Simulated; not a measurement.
Si$_{27}$BC$_{27}$ (cell with a defect), 55 atoms, a = 8.19 Å, b = 8.19 Å, c = 10.13 Å, α = 90.00°, β = 90.00°, γ = 120.00°.

Spin-polarised.

All numbers below come from an electronic-structure code, DFT PBE, scalar-relativistic, plane waves, PAW.

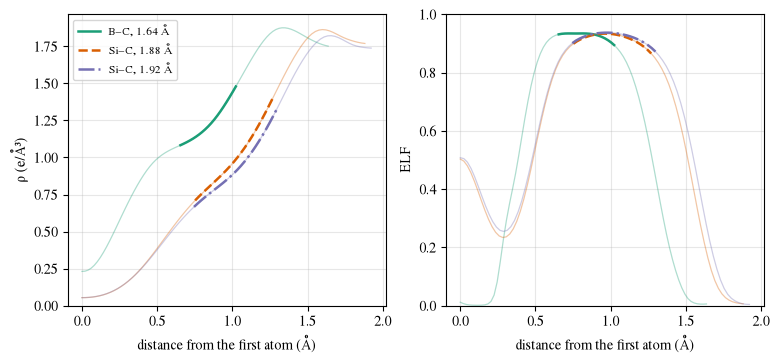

Si$_{27}$BC$_{27}$ (cell with a defect). Valence charge density (pseudo) and ELF along straight lines between neighbouring atoms. Thin, pale parts lie inside the atomic spheres.

The density is the valence pseudo-density of a PAW calculation; it isn't the true density close to the nuclei.

**What can be read from the curves?**

B–C (1.64 Å): ρ is about 1.2 e/Å³ halfway; the ELF peaks at about 0.95 between the atoms: a covalent bond.
Si–C (1.88 Å): ρ at the midpoint is about 0.89 e/Å³; the ELF peaks at about 0.95 between the atoms, as expected for a shared electron pair.
Si–C (1.92 Å): ρ is about 0.85 e/Å³ halfway; the ELF peaks at about 0.95 between the atoms, as expected for a covalent bond.

A run of the PBE relaxation behind this (55 atoms in its input) needed 15 s of wall time on 8 threads of AMD EPYC 9R45 (Zen 5), with a peak memory of 4.4 GiB. The host was shared, so the time is rough. The program was a development build.
